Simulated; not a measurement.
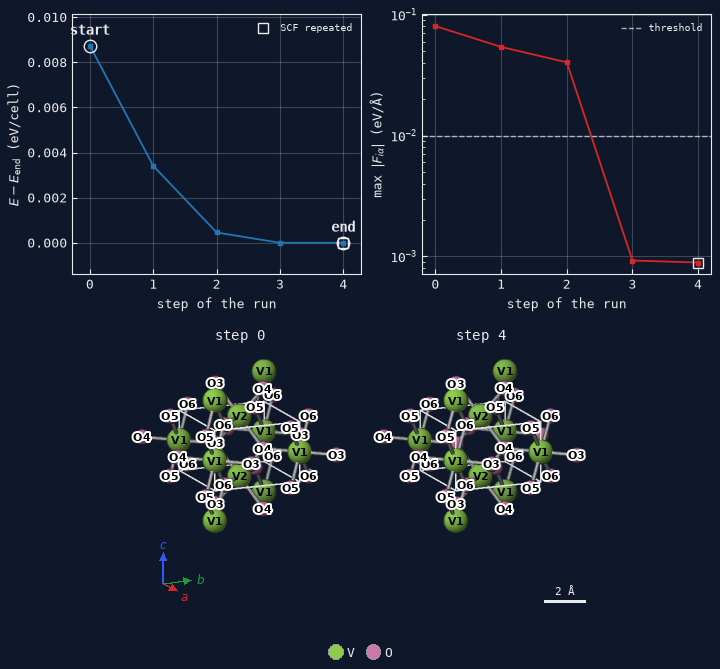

First and last geometry of a relaxation of crystalline VO₂ (set up in Pnnm), with the history of the run. The picture is a ball-and-stick view of the cell of the calculation, seen slightly off an axis.

Case: the database's cell, atoms relaxed.

Computed with an electronic-structure code, DFT PBE+U, scalar-relativistic, plane waves, PAW. (plane-wave cutoff 420 eV; k-point mesh 6 × 6 × 10; occupations gaussian; smearing width 0.02 eV; U V 3.25 eV; collinear spin; atoms relaxed in a fixed cell; force threshold 0.01 eV/Å; at most 40 steps)

Question: What do the curves and the structures tell?

Answer: It converged. The largest moves, 0.049 Å, are those of O3, O4, O5 and O6. O6 goes along [1 1 0]. V stays in place. The cell doesn't change. The space group stays Pnnm (No. 58). The energy falls by 8.7 meV per cell of the calculation in 3 accepted moves (4 points after the start). The largest force component goes from 0.081 to 0.00089 eV/Å. 1 step only repeated the SCF at the same geometry. The run took 93 s on 2 threads of Arm Neoverse V1 (shared host), peak memory 0.73 GiB.

| step | E − E(0), meV/atom | largest force component, eV/Å | note |
| --- | --- | --- | --- |
| 0 | 0.00 | 0.0806 |  |
| 1 | -0.89 | 0.0542 |  |
| 2 | -1.38 | 0.0404 |  |
| 3 | -1.46 | 0.0009 |  |
| 4 | -1.46 | 0.0009 | same geometry, SCF repeated |
